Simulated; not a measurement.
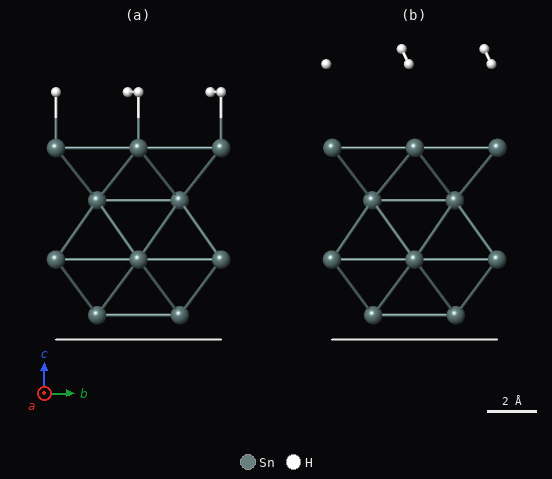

The structure of a slab of composition Sn$_{2}$H (cut from the I4/mmm phase) before (left) and after (right) a constrained relaxation, at one scale.

The picture is a ball-and-stick view of the 2 × 2 repeat of the cell, outlined in the plane, without the vacuum, seen along the a axis.

Case: H2 put at a top Sn site. The slab is the (1 1 0) face of Sn with H2 on it. 2 atoms are held fixed.

Computed with an electronic-structure code, DFT PBEsol, scalar-relativistic, plane waves, PAW. Set-up: plane-wave cutoff 420 eV; k-point mesh 9 × 9 × 1; occupations gaussian; smearing width 0.1 eV; no spin polarisation; dipole correction; atoms relaxed in a fixed cell; force threshold 0.03 eV/Å; at most 70 steps.

Describe what moved and what it gained.

Answer. The energy falls by 0.500 eV per cell of the calculation in 13 accepted moves (16 points after the start). Largest force component left free by the constraints: 1 eV/Å at the start, 0.0041 eV/Å at the end. The line search rejected the trial step at point 11 of the run, counted from 0. 2 steps only repeated the SCF at the same geometry. The forces were under the threshold at step 9 (counted from 0), but the run went on from there. The atom that moves furthest is an H atom (1.77 Å along the normal (+c)). By element the largest moves are H 1.77 Å, Sn 0.06 Å. The cell stays as it was. Some distances before and after: H–Sn 2.300 → 3.473 Å, Sn–Sn 3.325 → 3.392 Å, Sn–Sn 3.325 → 3.268 Å, Sn–Sn 3.512 → 3.554 Å. Cost: 6.8 min on 2 threads of Intel(R) Xeon(R) Platinum 8488C (Sapphire Rapids), on a shared host, peak memory 0.75 GiB.

Limits of the set-up: the periodic images lie only 3.4 Å apart, so the values are limited by the cell's size.
